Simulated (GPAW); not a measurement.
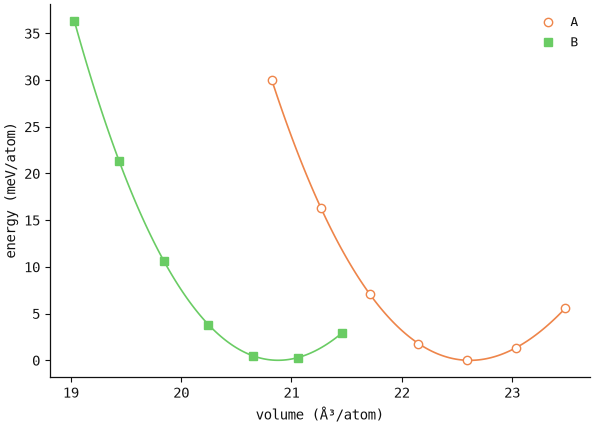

The figure compares two calculations of the energy against volume, each curve from its own zero. The first is for GeSe, space group Fm-3m (No. 225).

The cell holds 2 atoms.

How it was computed, with GPAW 26.7.0: PAW DFT in plane waves, on a grid or in atomic orbitals, no spin polarisation; energies at scaled volumes of the given cell, shape and fractions fixed, counted from the fit's minimum, third-order Birch-Murnaghan fit. Level: PBE.

k mesh 8×8×8; occupations Fermi–Dirac; smearing width 0.05 eV; potentials GPAW PAW data sets (gpaw data 1.2.1); wave cutoff 600 eV; program settings basis pw.

In the second, Ge is replaced by Mg on all its sites, which gives MgSe in the same structure. The second calculation uses wave cutoff 800 eV.

**Which of A and B is the second calculation, and what did the change do?**

B. The equilibrium volume falls from 22.62 to 20.88 Å³/atom (−7.7 %) and the bulk modulus rises from 57.9 to 60.9 GPa (+5.2 %).

V0 and the bulk modulus come from third-order Birch–Murnaghan fits.

Time and hardware: of two timed runs behind this (PBE equation of state; inputs of 2 atoms), the shorter took 81 s of wall time and the longer 3.3 min, on one thread of Arm Neoverse N1 or Arm Neoverse V1. The hosts were shared, so the times are rough.
